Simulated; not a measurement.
# Hg: a changed input and its effect

System: Hg (P6/mmm, 3 atoms in the cell).
Method of the first run: DFT, PBE, all-electron LAPW, scalar-relativistic, no spin polarisation.

The structure derives from an entry of the Crystallography Open Database. Its volume is 1.08 times that of the source entry. Text and figures count atoms from 1; the logs count them from 0 in places.

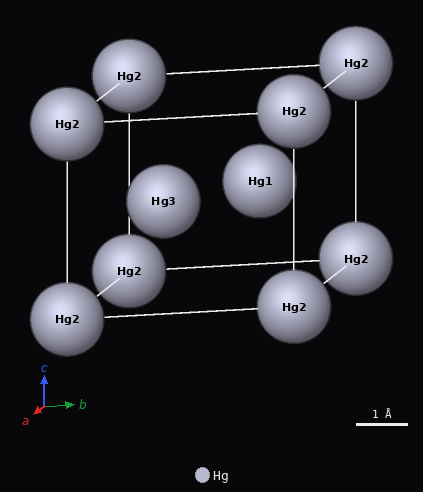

The input geometry (spheres-only view of the cell of the calculation, seen slightly off an axis; atoms are numbered from 1 in the order of the input).

### Input, the first run
```yaml
crystal:
  lattice:
    - [4.6579744788, 0.0, 0.0]
    - [-2.3289872394, 4.0339242288, 0.0]
    - [0.0, 0.0, 3.9705641482]
  atoms:
    - { symbol: Hg, position: [0.3333333333, 0.6666666667, 0.5] }
    - { symbol: Hg, position: [0.0, 0.0, 0.0] }
    - { symbol: Hg, position: [0.6666666667, 0.3333333333, 0.5] }
kpoints:
  mp_grid: { grid: [8, 8, 9] }
scf:
  occupations: { method: fermi_dirac, width: 0.05 }
hamiltonian:
  xc: pbe
  pseudopotentials: { kind: all_electron, lapw: { basis_error: 0.001 } }
output:
  forces: true
  stress: true
relax:
  f_tol: 0.005
  max_steps: 80
  cell: {}
```

Command:
```bash
dft run input.yaml --threads 1 --pin off --max-ram 3072MiB --backend cpu --events-out ev --progress --plain --runs-dir out
```

Hardware: 1 thread of Arm Neoverse V1, 24 GiB of memory available, shared host.

### Output, shortened to warnings, some set-up lines, iterations and results (the first run)
```
Basis set: ecut = 313.95531055710404 eV, 935 PW (Γ), exchange–correlation at level 2
Symmetry: 24 space group operations
k-points: 50 of 576
Initial density: superposition of atomic densities (chi_scale 0.1, normalization cell)
[...]
SCF iter   1: F=—  HF=-1601489.087105 eV  |F-HF|=—  |Δ(HF+E_count)|=         —  Δρ=1.46e-2  dr2=1.88e-1  ethr=1.42e-4  ⟨swp⟩=2.9  Hψ=24341  notcnv=0
SCF iter   2: F=—  HF=-1601489.008921 eV  |F-HF|=—  |Δ(HF+E_count)|=   7.82e-2  Δρ=1.63e-3  dr2=2.64e-3  ethr=2.00e-6  ⟨swp⟩=2.0  Hψ=20211  notcnv=0
SCF iter   3: F=—  HF=-1601488.977660 eV  |F-HF|=—  |Δ(HF+E_count)|=   3.13e-2  Δρ=2.47e-3  dr2=5.92e-3  ethr=2.00e-6  ⟨swp⟩=3.0  Hψ=13005  notcnv=0
SCF iter   4: F=—  HF=-1601488.967144 eV  |F-HF|=—  |Δ(HF+E_count)|=   1.05e-2  Δρ=9.16e-4  dr2=9.18e-4  ethr=2.00e-6  ⟨swp⟩=2.0  Hψ=11409  notcnv=0
SCF iter   5: F=—  HF=-1601488.966307 eV  |F-HF|=—  |Δ(HF+E_count)|=   8.36e-4  Δρ=2.37e-4  dr2=7.47e-5  ethr=6.96e-7  ⟨swp⟩=2.0  Hψ=11409  notcnv=0
[... 71 lines ...]
relax step   9: F+E_penalty+E_count = -1601489.57039851 eV  Δ(F+E_penalty+E_count) = -2.060e-4 eV  max|allowed force component| = 1.156e-17 eV/Å  Δτ_max = 0.0000 Å  P = …
SCF iter   1: F=—  HF=-1601489.572965 eV  |F-HF|=—  |Δ(HF+E_count)|=         —  Δρ=4.99e-5  dr2=1.62e-7  ethr=1.26e-10  ⟨swp⟩=6.1  Hψ=28762  notcnv=0
SCF iter   2: F=-1601489.573002 eV  HF=-1601489.572992 eV  |F-HF|=9.99e-6  |Δ(HF+E_count)|=   2.70e-5  Δρ=2.69e-5  dr2=5.18e-8  ethr=1.23e-10  ⟨swp⟩=3.0  Hψ=12322  notcnv=0
SCF 10 converged in 2 iterations: F = -1601489.573002 eV  dr2 = 5.18e-8
relax step  10: F+E_penalty+E_count = -1601489.57300171 eV  Δ(F+E_penalty+E_count) = -2.603e-3 eV  max|allowed force component| = 1.272e-17 eV/Å  Δτ_max = 0.0000 Å  P = …
basis re-selected at this cell: Δ(F+E_penalty+E_count) = -2.603e-3 eV, ΔP = -0.005 GPa vs the last step (what re-selecting the basis moved, after the strain that the cell walked since its last selection, with what the two solves' SCF thresholds leave and, on support functions, any second-order …
SCF converged after 2 iterations
Free energy (F): -1601489.573002 eV
Harris-Foulkes:  -1601489.572992 eV  (|F-HF|=9.99e-6)
Internal energy: -1601489.571296 eV  (E = F + TS)
E sigma→0 (E₀):  -1601489.572149 eV
Entropy (-TS):   -0.001706 eV (-0.569 meV/atom)
Fermi energy:    13.496408 eV
--- Per-component energies (eV) ---
  E_band       = -14460.361935
  E_kinetic    = 1832194.116024
  E_xc         = -30404.767496
  E_electrostatic = -3403278.919823  (all electrons and nuclei)
  E_smearing   = -0.001706  (= −TS)
  E_closure    = 0.000000  (closes the sum)
  E_atoms      = -1601489.017232  (free atoms, spherical and without spin; not in F)
  Σ components = -1601489.573002   (vs F -1601489.573002, Δ=0.00e0)
  Basis errors (estimates in eV, not in F): energy 3.4e-4 per atom: plane waves 3.4e-4 (1.8e-4 summed), levels above the bands 9.9e-119, relativity 7.8e-8, radial functions 6.5e-7, core shells 2.8e-8; eigenvalues (radial functions only) 3.1e-6; not estimated: angular momenta, meshes, grids; target …
--- Forces (eV/Å), atoms counted from 1 ---
  atom   1  Hg     0.00000000    -0.00000000    -0.00000000
  atom   2  Hg     0.00000000    -0.00000000     0.00000000
  atom   3  Hg     0.00000000     0.00000000     0.00000000
  max |Σ_I F_I| component: 4.63e-18 eV/Å
--- Stress (GPa, compression-positive) ---
        0.023306      -0.000000       0.000000
       -0.000000       0.023306       0.000000
        0.000000       0.000000      -0.035943
  P = ⅓ Tr σ = 0.0036 GPa (0.036 kbar)
--- Relaxed structure (9 steps of the walk, 9 accepted, 1 SCFs on fresh bases) ---
  F+E_penalty+E_count = -1601489.57300171 eV   max|allowed force component| = 1.272e-17 eV/Å   (the final SCF, on the basis selected at the relaxed cell)
  cell:  # Å, volume = 88.1984 Å³
    - [5.567961765144228, 0.0, 0.0]
    - [-2.783980882572114, 4.821996335915345, 0.0]
[...]
```

For the second run the input was changed thus:
```diff
-  pseudopotentials: { kind: all_electron, lapw: { basis_error: 0.001 } }
+  pseudopotentials: { kind: paw }
+  efg: { contact_densities: true }
```

How does the second run compare with the first run?

The total energies belong to different models, so their difference says nothing on which is more stable or more accurate. The volume per atom goes from 29.40 to 29.51 Å³. The SCF takes 88 iterations over all geometry steps against 61. On the same kind of shared host the second run took about 0.15 times as long. The two runs start from different initial densities, which also moves the count.

### Output, shortened to warnings, some set-up lines, iterations and results (the second run)
```
Basis set: ecut = 420 eV, 1471 PW (Γ), exchange–correlation on 64×64×54 points (8 copies of the dense FFT grid, shifted against one another)
Symmetry: 24 space group operations
k-points: 50 of 576
Initial density: superposition of atomic densities (neutral atoms: chi_scale 0, normalization atom), corrected by the library's trained network
[...]
SCF iter   1: F=—  HF=-41439.764998 eV  |F-HF|=—  |Δ(HF+E_count)|=         —  Δρ=1.53e-3  dr2=2.51e-3  ethr=1.77e-3  ⟨swp⟩=6.4  Hψ=6694  notcnv=0  defer=1
SCF iter   2: F=—  HF=-41439.767170 eV  |F-HF|=—  |Δ(HF+E_count)|=   2.17e-3  Δρ=9.10e-4  dr2=1.08e-3  ethr=4.18e-6  ⟨swp⟩=2.1  Hψ=3019  notcnv=0  defer=10
SCF iter   3: F=—  HF=-41439.767003 eV  |F-HF|=—  |Δ(HF+E_count)|=   1.67e-4  Δρ=2.31e-4  dr2=8.91e-5  ethr=1.79e-6  ⟨swp⟩=2.3  Hψ=2341  notcnv=0  defer=10
SCF iter   4: F=—  HF=-41439.766989 eV  |F-HF|=—  |Δ(HF+E_count)|=   1.42e-5  Δρ=9.69e-5  dr2=7.27e-6  ethr=1.48e-7  ⟨swp⟩=2.0  Hψ=2321  notcnv=0  defer=10
SCF iter   5: F=—  HF=-41439.766989 eV  |F-HF|=—  |Δ(HF+E_count)|=   2.08e-7  Δρ=2.97e-5  dr2=1.05e-6  ethr=1.21e-8  ⟨swp⟩=2.1  Hψ=2912  notcnv=0  defer=10
[... 106 lines ...]
SCF iter   4: F=—  HF=-41440.374994 eV  |F-HF|=—  |Δ(HF+E_count)|=   6.97e-7  Δρ=1.22e-6  dr2=7.77e-10  ethr=1.41e-11  ⟨swp⟩=2.0  Hψ=2705  notcnv=0
SCF iter   5: F=—  HF=-41440.374994 eV  |F-HF|=—  |Δ(HF+E_count)|=   5.78e-9  Δρ=2.43e-7  dr2=4.56e-11  ethr=1.29e-12  ⟨swp⟩=2.1  Hψ=2664  notcnv=0
SCF iter   6: F=-41440.374994 eV  HF=-41440.374994 eV  |F-HF|=7.28e-12  |Δ(HF+E_count)|=  1.24e-10  Δρ=6.47e-8  dr2=4.26e-12  ethr=1.00e-12  ⟨swp⟩=5.4  Hψ=7420  notcnv=0
SCF 14 converged in 6 iterations: F = -41440.374994 eV  dr2 = 4.26e-12
relax step  14: F+E_penalty+E_count = -41440.37499448 eV  Δ(F+E_penalty+E_count) = -1.174e-3 eV  max|allowed force component| = 5.705e-17 eV/Å  Δτ_max = 0.0000 Å  P = -0.028 …
basis re-selected at this cell: Δ(F+E_penalty+E_count) = -1.174e-3 eV, ΔP = -0.014 GPa vs the last step (what re-selecting the basis moved, of the pressure what is left beyond the Pulay correction that the steps carried, after the strain that the cell walked since its last selection, with what the …
SCF converged after 6 iterations
Free energy (F): -41440.374994 eV
Harris-Foulkes:  -41440.374994 eV  (|F-HF|=7.28e-12)
Internal energy: -41440.373284 eV  (E = F + TS)
E sigma→0 (E₀):  -41440.374139 eV
Entropy (-TS):   -0.001711 eV (-0.570 meV/atom)
Fermi energy:    10.916856 eV
--- Per-component energies (eV) ---
  E_band       = -1368.516118
  E_kinetic    = 1813.854695
  E_local      = -8541.728098  (includes V_loc(G=0)·N_el)
  E_nonlocal   = 218.223121
  E_hartree    = 3629.982378
  E_xc         = -660.855782
  E_vxc        = -785.907972  (∫ρ·V_xc dr)
  E_paw        = -29836.868502  (= ΣΔE_a)
  E_vpaw       = -1332.925432  (= ΣTr[D̂ρ^β])
  E_aug_tail   = 0.002773  (compensation charges beyond the density's cutoff)
  E_ewald      = -8062.983869
  E_smearing   = -0.001711  (= −TS)
  E_closure    = 0.000000  (closes the sum)
  Σ components = -41440.374994   (vs F -41440.374994, Δ=0.00e0)
--- Forces (eV/Å), atoms counted from 1 ---
  atom   1  Hg     0.00000000    -0.00000000     0.00000000
  atom   2  Hg     0.00000000    -0.00000000     0.00000000
  atom   3  Hg    -0.00000000     0.00000000     0.00000000
  max |Σ_I F_I| component: 9.25e-18 eV/Å
--- Stress (GPa, compression-positive) ---
       -0.027713       0.000000       0.000000
        0.000000      -0.027713       0.000000
        0.000000       0.000000      -0.029490
  P = ⅓ Tr σ = -0.0283 GPa (-0.283 kbar)
--- PAW observables at the nuclei: V_zz in 10²¹ V/m², potentials from the cell's mean, atoms counted from 1 ---
  atom   1  Hg V_zz =    +1.403557   η = 0.0000   by run symmetry: allowed
            electrostatic potential = -16791.667667 V   contact ρ = 14129723.463388 e/Å³
  atom   2  Hg V_zz =    -4.558859   η = 0.0000   by run symmetry: allowed
            electrostatic potential = -16791.803152 V   contact ρ = 14129758.992242 e/Å³
[...]
```

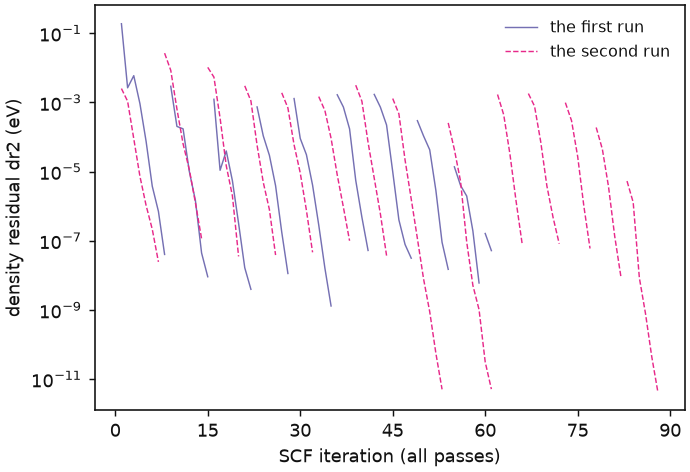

Convergence of the two runs: density residual dr2 against the SCF iteration. A break in a curve parts two SCF passes. The first run takes 61 iterations in all, and the second run takes 88.

### The two runs side by side

```tsv
quantity	the first run	the second run
outcome	converged	converged
free energy per atom (eV)	−533829.8577	−13813.4583
energy per atom, smearing taken to zero (eV)	−533829.8574	−13813.4580
pressure (GPa)	0.00	−0.03
volume per atom (Å³)	29.40	29.51
largest force (eV/Å)	0.000	0.000
SCF iterations	61	88
irreducible k-points	50	50
wall time (shared host)	9.1 min	84 s
```

For both runs: Spin–orbit coupling is left out, which matters for Hg. For the second run: Warnings: the field gradients leave out spin–orbit coupling.
